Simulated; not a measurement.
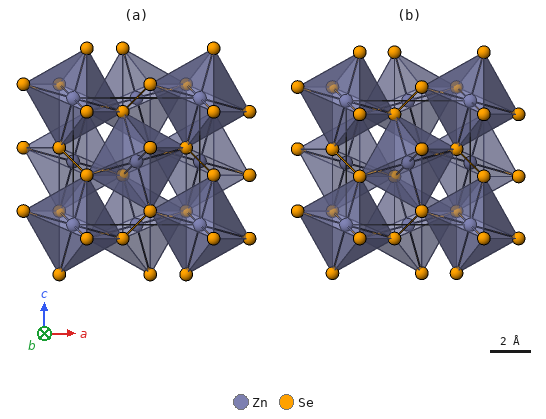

The structure of crystalline ZnSe2 (set up in Pa-3) before (left) and after (right) a relaxation, at one scale.

Style: polyhedral. Shown: the cell of the calculation, along the b axis.

Method: DFT PBEsol, scalar-relativistic, plane waves, PAW.

Input file:
```yaml
crystal:
  lattice:
    - [6.374129, 0.0, 0.0]
    - [0.0, 6.374129, 0.0]
    - [0.0, 0.0, 6.374129]
  atoms:
    - { symbol: Zn, position: [0.5, 0.5, 0.0] }
    - { symbol: Zn, position: [0.5, 0.0, 0.5] }
    - { symbol: Zn, position: [0.0, 0.5, 0.5] }
    - { symbol: Zn, position: [0.0, 0.0, 0.0] }
    - { symbol: Se, position: [0.108523, 0.891477, 0.391477] }
    - { symbol: Se, position: [0.891477, 0.391477, 0.108523] }
    - { symbol: Se, position: [0.391477, 0.108523, 0.891477] }
    - { symbol: Se, position: [0.608523, 0.608523, 0.608523] }
    - { symbol: Se, position: [0.891477, 0.108523, 0.608523] }
    - { symbol: Se, position: [0.108523, 0.608523, 0.891477] }
    - { symbol: Se, position: [0.608523, 0.891477, 0.108523] }
    - { symbol: Se, position: [0.391477, 0.391477, 0.391477] }
basis:
  ecutwfc: 420
kpoints:
  mp_grid: { grid: [4, 4, 4] }
hamiltonian:
  xc: pbesol
scf:
  occupations: { method: gaussian, width: 0.02 }
output:
  forces: true
  stress: true
  eigenvalues: true
relax:
  adjacent_minimum: "off"
  f_tol: 0.005
  max_steps: 80
  cell: { stress_tol: 0.05 }
```

Run as
```bash
dft run input.yaml --threads 4 --pin off --max-ram 12288MiB --backend cpu --events-out ev --progress --plain --runs-dir out
```

### Describe what moved and what it gained.

The energy falls by 16.9 meV per atom in 3 accepted moves (4 points after the start). Largest force component: 0.025 eV/Å at the start, 0.00013 eV/Å at the end. The pressure goes from −3.83 to −0.01 GPa. The SCF was repeated once at an unchanged geometry on a basis and grid sized afresh for the cell, which shifted the energy by 0.4 meV per atom at most. The largest moves relative to the cell, 0.016 Å, are those of 8 atoms (Se5, Se6, Se7, Se8 and others). Se12 goes along [−1 −1 −1]. Zn stays in place. Cell: a = b = c 6.374 → 6.239 Å (−2.1 %). Volume −6.2 %. Among the contacts that change: Zn1–Se10 2.680 → 2.620 Å, Se5–Se9 2.396 → 2.377 Å. The space group stays Pa-3 (No. 205).

A run of the PBEsol cell relaxation behind this (12 atoms in its input) took 14 s on 4 threads of Intel Xeon 6975P-C (Granite Rapids), with a peak memory of 1 GiB. The host was shared, so the time is rough. The program was a development build.
